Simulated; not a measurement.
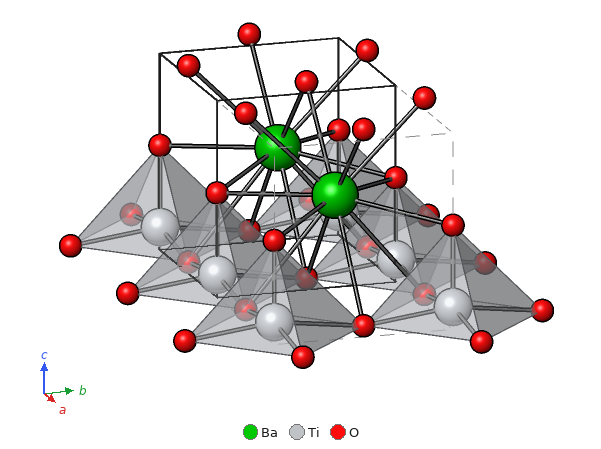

We look at a polyhedral model of the crystal slightly off an axis. 2×1×1 cells are drawn; the solid outline is the conventional unit cell. Some atoms of the next cells are drawn as well. Cell: a = 3.985 Å, b = 3.985 Å, c = 4.326 Å, α = 90.00°, β = 90.00°, γ = 90.00°.

- The formula is BaTiO₃.
- The atoms follow space group P4mm (No. 99); the Bravais lattice is primitive tetragonal.
- Cell content 1 Ba, 1 Ti, 3 O; Z = 1.

The model was built from a structure listed in the Materials Project. Later steps of the study changed the cell or its atoms. The atoms were relaxed in a fixed cell with DFT PBE, scalar-relativistic, plane waves, PAW.

Cost: the PBE relaxation behind this (5 atoms in its input) took 78 s on one thread of Intel Xeon Platinum 8259CL (Skylake/Cascade Lake), with a peak memory of 0.46 GiB. The host was shared with other jobs. The program was a development build.
